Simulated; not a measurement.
## Cs15Cl16 (charge −1): geometry relaxation (part 1 of 3)

The run: geometry relaxation of Cs15Cl16 (defect cell, 31 atoms in the cell, total charge −1). Method and program: DFT PBE, scalar-relativistic, plane waves, PAW, spin-polarised.

The structure derives from a Materials Project entry. It belongs to a series of runs on one base structure; here: Cs vacancy (site a), charge -1, atoms relaxed at the host's cell. Figures and captions count atoms from 1; the log counts them from 0 in places.

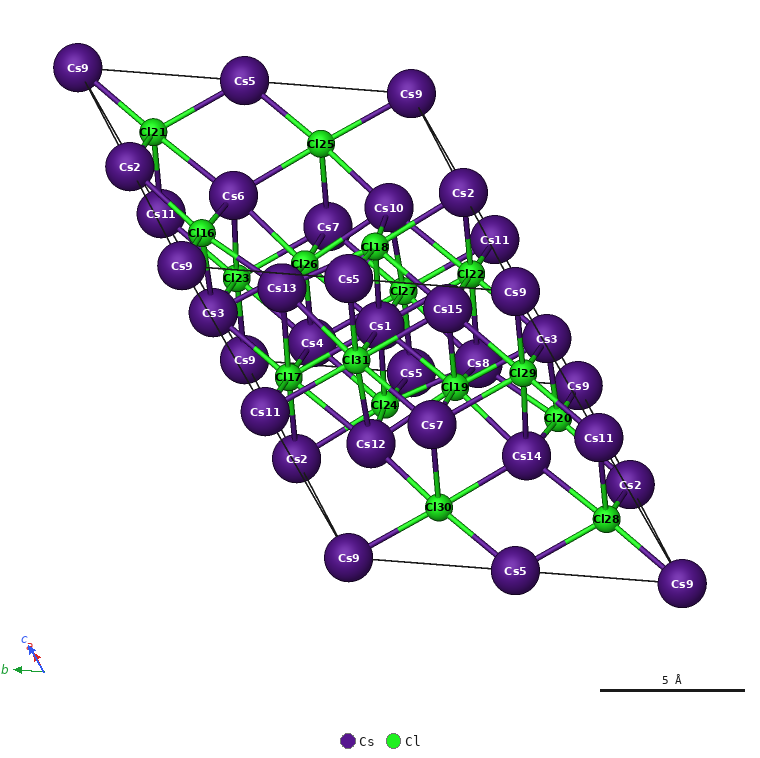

The starting structure (ball-and-stick view of the cell of the calculation, seen at an oblique angle; atoms are numbered from 1 in the order of the input).

**The input**
```yaml
crystal:
  lattice:
    - [8.4058580251, 8.4058580251, 0.0]
    - [8.4058580251, 0.0, -8.4058580251]
    - [0.0, 8.4058580251, -8.4058580251]
  atoms:
    - { symbol: Cs, position: [0.5000118566, 0.4999994208, 0.4999873222] }
    - { symbol: Cs, position: [0.5000118566, -1.26778e-05, -5.792e-07] }
    - { symbol: Cs, position: [0.5000127048, 0.0, 0.5] }
    - { symbol: Cs, position: [0.7500050025, 0.7500046835, 0.2500046835] }
    - { symbol: Cs, position: [-1.40982e-05, 0.5, 0.0] }
    - { symbol: Cs, position: [0.7331719333, 0.7332043339, 0.7667956661], spin: 0.167 }
    - { symbol: Cs, position: [-1.4005e-06, 0.5000005792, 0.5000126778] }
    - { symbol: Cs, position: [0.7331719333, 0.2667956661, 0.2332043339], spin: 0.167 }
    - { symbol: Cs, position: [-1.4005e-06, 1.26778e-05, 5.792e-07] }
    - { symbol: Cs, position: [0.7331963249, 0.2668030294, 0.7668030294], spin: 0.167 }
    - { symbol: Cs, position: [-1.23677e-05, 0.0, 0.5] }
    - { symbol: Cs, position: [0.2668023836, 0.7331969706, 0.2331969706], spin: 0.167 }
    - { symbol: Cs, position: [0.2668098106, 0.7332215841, 0.7667784159] }
    - { symbol: Cs, position: [0.2668098106, 0.2667784159, 0.2332215841] }
    - { symbol: Cs, position: [0.2500143696, 0.2499953165, 0.7499953165] }
    - { symbol: Cl, position: [0.3701985143, 0.8893676171, 0.8702260834], spin: 0.167 }
    - { symbol: Cl, position: [0.3749329476, 0.8750170077, 0.3750170077] }
    - { symbol: Cl, position: [0.3701877402, 0.370214164, 0.870214164], spin: 0.167 }
    - { symbol: Cl, position: [0.3701985143, 0.3702260834, 0.3893676171], spin: 0.167 }
    - { symbol: Cl, position: [0.6297922148, 0.1106323829, 0.1297739166], spin: 0.167 }
    - { symbol: Cl, position: [0.8750412823, 0.8749925943, 0.8749546081] }
    - { symbol: Cl, position: [0.6250571737, 0.124996268, 0.624996268] }
    - { symbol: Cl, position: [0.8750497098, 0.875003732, 0.375003732] }
    - { symbol: Cl, position: [0.6297985267, 0.6297813163, 0.1297813163], spin: 0.167 }
    - { symbol: Cl, position: [0.8893611593, 0.3702186837, 0.8702186837], spin: 0.167 }
    - { symbol: Cl, position: [0.6297922148, 0.6297739166, 0.6106323829], spin: 0.167 }
    - { symbol: Cl, position: [0.8750412823, 0.3749546081, 0.3749925943] }
    - { symbol: Cl, position: [0.1249884847, 0.1250074057, 0.1250453919] }
    - { symbol: Cl, position: [0.124966963, 0.1249829923, 0.6249829923] }
    - { symbol: Cl, position: [0.1106160681, 0.629785836, 0.129785836], spin: 0.167 }
    - { symbol: Cl, position: [0.1249884847, 0.6250453919, 0.6250074057] }
  host:
    lattice:
      - [4.2029290126, 0.0, 0.0]
      - [0.0, 4.2029290126, 0.0]
      - [0.0, 0.0, 4.2029290126]
    atoms:
      - { symbol: Cs, position: [0.0, 0.0, 0.0] }
      - { symbol: Cl, position: [0.5, 0.5, 0.5] }
total_charge: -1
basis:
  ecutwfc: 420
  xc_grid: 2
kpoints:
  mp_grid: { grid: [2, 2, 2], shift: [0.0, 0.0, 0.0] }
hamiltonian:
  xc: pbe
scf:
  occupations: { method: gaussian, width: 0.01 }
output:
  forces: true
  stress: false
  eigenvalues: true
  populations: true
  charged_corrections:
    defect_position: [0.5, 0.5, 0.0]
    epsilon: [[10.1863, 0.0, 0.0], [0.0, 10.1863, 0.0], [0.0, 0.0, 10.1863]]
  write_density: true
  write_potential: true
  elf: true
  volumetric_format: npy
magnetization:
  spin_polarized: true
relax:
  adjacent_minimum: "off"
  f_tol: 0.025
  max_steps: 45
```

Hardware: 4 threads of Arm Neoverse V1, 24 GiB of memory available, shared host.

Launched with:
```bash
dft run input.yaml --threads 4 --pin off --max-ram 6144MiB --backend cpu --events-out ev --progress --plain --runs-dir out
```

**What the program printed**
```
Engine: dft, aarch64-unknown-linux-gnu
Pseudopotentials: kind: paw
Pseudopotential: Cs, paw, valence charge 9, recommended cutoff 420 eV (normal), Cs.paw
Pseudopotential: Cl, paw, valence charge 7, recommended cutoff 420 eV (normal), Cl.paw
Functional definition: PBE
  parameter kappa = 0.804
  parameter beta = 0.06672455060314922
  exchange = pbe_x(kappa = kappa, mu = beta*pi^2/3)
  correlation = pbe_c(beta = beta)
Crystal: 31 atoms, lattice volume = 1187.890 Å³
Basis set: ecut = 420 eV, 23289 PW (Γ), exchange–correlation on 160×160×160 points (8 copies of the dense FFT grid, shifted against one another)
Bands: 157, of which v1, the nominal top of the filled ones, is band 124 counted from 1 (123 counted from 0)
Symmetry: 4 space group operations
Space group: Imm2 (ITA 44), of the structure as read, at distance tolerance 1.1e-4 Å
Magnetic group: BNS 44.229 (UNI 327), of the structure as read, at distance tolerance 1.1e-4 Å
k-points: 5 of 8
Non-local potential: Cs, projectors of the file, l = 0: 3, l = 1: 2, l = 2: 2, l = 3: 2
Non-local potential: Cl, projectors of the file, l = 0: 2, l = 1: 2, l = 2: 2
PAW form: soft (Blöchl's): semilocal exchange-correlation on the pseudo side does not see the compensation charge
PAW one-centre angular grid: Cs, 194 points (default); XC on 64 Gauss nodes
PAW one-centre angular grid: Cl, 110 points (default); XC on 64 Gauss nodes
Initial density: superposition of atomic densities (chi_scale 0.1, normalization cell, long waves kept (reshape's long-wave potential 0.02 eV rms))
Starting moments: Σ|m| = 2.004 μB on 12 of 31 sites
Initial wavefunctions: pseudopotential atomic-orbital guess
Functional: x = pbe(κ = 0.804, μ = 0.2195149727645171), c = pbe(β = 0.06672455060314922)
SCF iter   1: F=—  HF=-102399.163181 eV  |F-HF|=—  |Δ(HF+E_count)|=         —  Δρ=1.92e-2 (↑1.92e-2 ↓1.74e-2)  dr2=3.05e1  dr2_m=6.66e-2  M=0.000 μB ∫|m|=0.233 μB  β_m=0.30  ethr=3.10e-3  ⟨swp⟩=12.4  Hψ=8762  notcnv=0  defer=13
preconditioner: auto → Resta (q_TF=auto, 2.101 Å⁻¹)  ε∞=3.2  [insulator: Δε(μ)=3.398 eV  Ē_g=10.651 eV  σ=0.010 eV  W_gap=1.00  n_scr=168 (ndim 8)  ℏωp=15.9 eV  f_vac=0.013  D(μ)=0.00/eV (n_scr^D=0)  ε∞_Penn≈3.2]
spin=Collinear: Resta preconditioning applied to the charge; magnetization (m = ρ↑ − ρ↓) channel mixes plain (no charge-response kernel on spin).
SCF iter   2: F=—  HF=-102392.019507 eV  |F-HF|=—  |Δ(HF+E_count)|=    7.14e0  Δρ=1.00e-2 (↑1.00e-2 ↓9.02e-3)  dr2=9.30e0  dr2_m=3.50e-2  M=0.000 μB ∫|m|=0.163 μB  β_m=0.30  ethr=3.10e-3  ⟨swp⟩=2.8  Hψ=2420  notcnv=0  defer=254
SCF iter   3: F=—  HF=-102388.958919 eV  |F-HF|=—  |Δ(HF+E_count)|=    3.06e0  Δρ=3.32e-3 (↑2.62e-3 ↓3.32e-3)  dr2=7.88e-1  dr2_m=1.84e-2  M=0.000 μB ∫|m|=0.111 μB  β_m=0.30  ethr=3.10e-3  ⟨swp⟩=3.6  Hψ=3533  notcnv=0  defer=262
SCF iter   4: F=—  HF=-102388.774417 eV  |F-HF|=—  |Δ(HF+E_count)|=   1.85e-1  Δρ=1.92e-3 (↑1.37e-3 ↓1.92e-3)  dr2=1.12e-1  dr2_m=9.60e-3  M=0.000 μB ∫|m|=0.083 μB  β_m=0.30  ethr=3.18e-4  ⟨swp⟩=3.2  Hψ=3696  notcnv=0  defer=256
SCF iter   5: F=—  HF=-102388.786001 eV  |F-HF|=—  |Δ(HF+E_count)|=   1.16e-2  Δρ=9.79e-4 (↑9.79e-4 ↓8.76e-4)  dr2=1.93e-2  dr2_m=5.00e-3  M=0.000 μB ∫|m|=0.063 μB  β_m=0.30  ethr=4.50e-5  ⟨swp⟩=2.0  Hψ=2478  notcnv=0  defer=256
SCF iter   6: F=—  HF=-102388.804716 eV  |F-HF|=—  |Δ(HF+E_count)|=   1.87e-2  Δρ=5.75e-4 (↑5.75e-4 ↓4.63e-4)  dr2=2.08e-3  dr2_m=2.62e-3  M=0.000 μB ∫|m|=0.048 μB  β_m=0.30  ethr=7.78e-6  ⟨swp⟩=4.0  Hψ=2701  notcnv=0  defer=256
SCF iter   7: F=—  HF=-102388.807693 eV  |F-HF|=—  |Δ(HF+E_count)|=   2.98e-3  Δρ=3.83e-4 (↑3.58e-4 ↓3.83e-4)  dr2=7.66e-4  dr2_m=1.38e-3  M=0.000 μB ∫|m|=0.036 μB  β_m=0.30  ethr=8.37e-7  ⟨swp⟩=3.0  Hψ=2534  notcnv=0  defer=256
Mixer restart at iter 7: flushing history
spin-set hold released at iteration 7 (site moments contracting): the magnetisation degrees of freedom join the quasi-Newton model from the next iteration; the mixer history was flushed
SCF iter   8: F=—  HF=-102388.808489 eV  |F-HF|=—  |Δ(HF+E_count)|=   7.96e-4  Δρ=2.75e-4 (↑2.63e-4 ↓2.75e-4)  dr2=4.58e-4  dr2_m=7.30e-4  M=0.000 μB ∫|m|=0.028 μB  β_m=0.65  ethr=3.09e-7  ⟨swp⟩=2.0  Hψ=1747  notcnv=0  defer=256
SCF iter   9: F=—  HF=-102388.809655 eV  |F-HF|=—  |Δ(HF+E_count)|=   1.17e-3  Δρ=2.01e-5 (↑2.01e-5 ↓1.51e-5)  dr2=3.92e-5  dr2_m=1.28e-6  M=0.000 μB ∫|m|=0.003 μB  β_m=0.82  ethr=1.85e-7  ⟨swp⟩=3.5  Hψ=2514  notcnv=0  defer=256
SCF iter  10: F=—  HF=-102388.809680 eV  |F-HF|=—  |Δ(HF+E_count)|=   2.46e-5  Δρ=6.08e-6 (↑6.08e-6 ↓5.98e-6)  dr2=5.40e-6  dr2_m=1.01e-7  M=0.000 μB ∫|m|=0.000 μB  β_m=0.91  ethr=6.30e-9  ⟨swp⟩=23.2  Hψ=17131  notcnv=0
SCF iter  11: F=-102388.809674 eV  HF=-102388.809674 eV  |F-HF|=7.97e-8  |Δ(HF+E_count)|=   5.11e-6  Δρ=2.45e-6 (↑1.69e-6 ↓2.45e-6)  dr2=1.84e-7  dr2_m=2.13e-8  M=0.000 μB ∫|m|=0.000 μB  ethr=2.18e-9  ⟨swp⟩=12.4  Hψ=11892  notcnv=0
WARN: the starting moments were not kept: the SCF closed with an absolute magnetisation of 3.0e-4 μB, where they sum to 2.004 μB in size (12 sites). That is at most 0.1 of that sum. Measured as dr2_m measures the in/out step, that magnetisation stands 2.1e-9 eV from none, at or under the dr2_threshold of 1.6e-5 eV: it is no larger than a step whose dr2_m would equal this threshold. The system may hold no moment; this SCF shows only that its start led to no more than that. To try another start: raise the starting moments (crystal.atoms[].spin, magnetization.per_species, magnetization.initial_magnetization, or on a non-collinear deck that types none of these the spinor_matrix: blocks that start its atoms; where the total moment is fixed, keep their sum and leave initial_magnetization as it is; typed ones take the place of any that the run laid by itself, positive ones on a crystal's lanthanoids without a Hubbard term where scf.initial_density.shell_occupations: [] is typed) or, if the notice of its spin-set hold's release reads "site moments contracting" or "site moments show no strong build", lengthen the hold (scf.mixing.spin_hold: { on: { confirm: 4 } }). Each may lead to a state that holds a moment. A second SCF, from the converged charge density, with the starting moments and any scf.initial_density.shell_occupations laid on it anew, would have followed, and was not run: the deck does not ask for one (magnetization.retry_lost_moments is false, the default). To let it run, set magnetization.retry_lost_moments: true and run the deck again, where that key's refused combinations let it; where memory then withholds it, that run's warning says so.
SCF 1 converged in 11 iterations: F = -102388.809674 eV  dr2 = 1.84e-7
  greatest PAW one-centre occupation: 0.926 electrons in one spin orbital (limit 2), on the Cs atom at site 3 (counted from 0), in its partial waves of l = 0
relax step   1: F+E_penalty+E_count = -102388.80967435 eV  Δ(F+E_penalty+E_count) = +0.000e0 eV  max|allowed force component| = 2.611e-2 eV/Å  Δτ_max = 0.0000 Å  (11 SCF iters, dr2 threshold 1.56e-5 eV, accepted)
Initial density: handed on by an earlier stage of this run
Starting moments: Σ|m| = 2.004 μB on 12 of 31 sites; this step starts from the density that it was given
Initial wavefunctions: those handed on with the density
iter 1 solved again at ethr=2.93e-6 eV; its pass at ethr=3.10e-3 eV (dr2=7.26e-3 eV) is discarded
SCF iter   1: F=—  HF=-102388.816444 eV  |F-HF|=—  |Δ(HF+E_count)|=         —  Δρ=3.36e-4 (↑3.36e-4 ↓2.69e-4)  dr2=8.22e-3  dr2_m=3.69e-5  M=0.000 μB ∫|m|=0.009 μB  β_m=0.30  ethr=2.93e-6  ⟨swp⟩=3.4  Hψ=3948  notcnv=0  defer=252
preconditioner: auto → Resta (q_TF=auto, 2.101 Å⁻¹)  ε∞=3.0  [insulator: Δε(μ)=4.967 eV  Ē_g=11.245 eV  σ=0.010 eV  W_gap=1.00  n_scr=168 (ndim 8)  ℏωp=15.9 eV  f_vac=0.028  D(μ)=0.00/eV (n_scr^D=0)  ε∞_Penn≈3.0]
spin=Collinear: Resta preconditioning applied to the charge; magnetization (m = ρ↑ − ρ↓) channel mixes plain (no charge-response kernel on spin).
SCF iter   2: F=—  HF=-102388.814787 eV  |F-HF|=—  |Δ(HF+E_count)|=   1.66e-3  Δρ=2.09e-4 (↑2.09e-4 ↓1.59e-4)  dr2=2.91e-3  dr2_m=2.01e-5  M=0.000 μB ∫|m|=0.007 μB  β_m=0.52  ethr=2.93e-6  ⟨swp⟩=2.2  Hψ=1734  notcnv=0  defer=252
SCF iter   3: F=—  HF=-102388.814045 eV  |F-HF|=—  |Δ(HF+E_count)|=   7.42e-4  Δρ=3.67e-5 (↑3.67e-5 ↓3.42e-5)  dr2=4.30e-5  dr2_m=1.82e-6  M=0.000 μB ∫|m|=0.002 μB  β_m=0.74  ethr=1.17e-6  ⟨swp⟩=2.1  Hψ=2303  notcnv=0  defer=252
SCF iter   4: F=—  HF=-102388.814642 eV  |F-HF|=—  |Δ(HF+E_count)|=   5.97e-4  Δρ=1.21e-5 (↑1.21e-5 ↓9.42e-6)  dr2=1.02e-5  dr2_m=1.02e-7  M=0.000 μB ∫|m|=0.001 μB  β_m=0.83  ethr=1.73e-8  ⟨swp⟩=2.0  Hψ=2408  notcnv=0  defer=252
SCF iter   5: F=—  HF=-102388.814640 eV  |F-HF|=—  |Δ(HF+E_count)|=   1.85e-6  Δρ=1.58e-6 (↑1.52e-6 ↓1.58e-6)  dr2=2.00e-7  dr2_m=6.21e-10  M=0.000 μB ∫|m|=0.000 μB  β_m=0.92  ethr=4.10e-9  ⟨swp⟩=2.0  Hψ=2264  notcnv=0  defer=252
SCF iter   6: F=-102388.814640 eV  HF=-102388.814640 eV  |F-HF|=1.09e-8  |Δ(HF+E_count)|=   8.57e-9  Δρ=4.69e-7 (↑4.69e-7 ↓3.93e-7)  dr2=1.48e-8  dr2_m=1.32e-10  M=0.000 μB ∫|m|=0.000 μB  ethr=4.03e-11  ⟨swp⟩=16.9  Hψ=12196  notcnv=0
the starting moments were not kept: the SCF closed with an absolute magnetisation of 2.2e-5 μB, where they sum to 2.004 μB in size (12 sites). That is at most 0.1 of that sum. Measured as dr2_m measures the in/out step, that magnetisation stands 7.6e-12 eV from none, at or under the dr2_threshold of 1.0e-7 eV: it is no larger than a step whose dr2_m would equal this threshold.
SCF 2 converged in 6 iterations: F = -102388.814640 eV  dr2 = 1.48e-8
  greatest PAW one-centre occupation: 0.926 electrons in one spin orbital (limit 2), on the Cs atom at site 14 (counted from 0), in its partial waves of l = 0
relax step   2: F+E_penalty+E_count = -102388.81464044 eV  Δ(F+E_penalty+E_count) = -4.966e-3 eV  max|allowed force component| = 6.254e-3 eV/Å  Δτ_max = 0.0175 Å  (6 SCF iters, accepted)
```

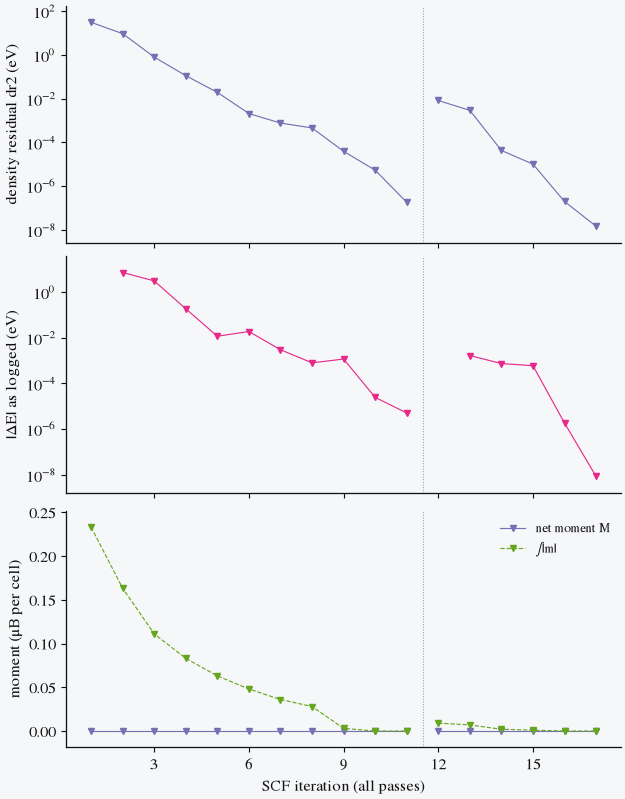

Convergence of the self-consistent field: density residual dr2, size of the energy change and magnetic moment against the SCF iteration. The dotted lines part the SCF passes of the relaxation: geometry steps, rejected trials and re-solves on a re-selected basis. The passes take 11 and 6 iterations. The net moment stays at 0.0 μB per cell, and ∫|m| falls to zero.
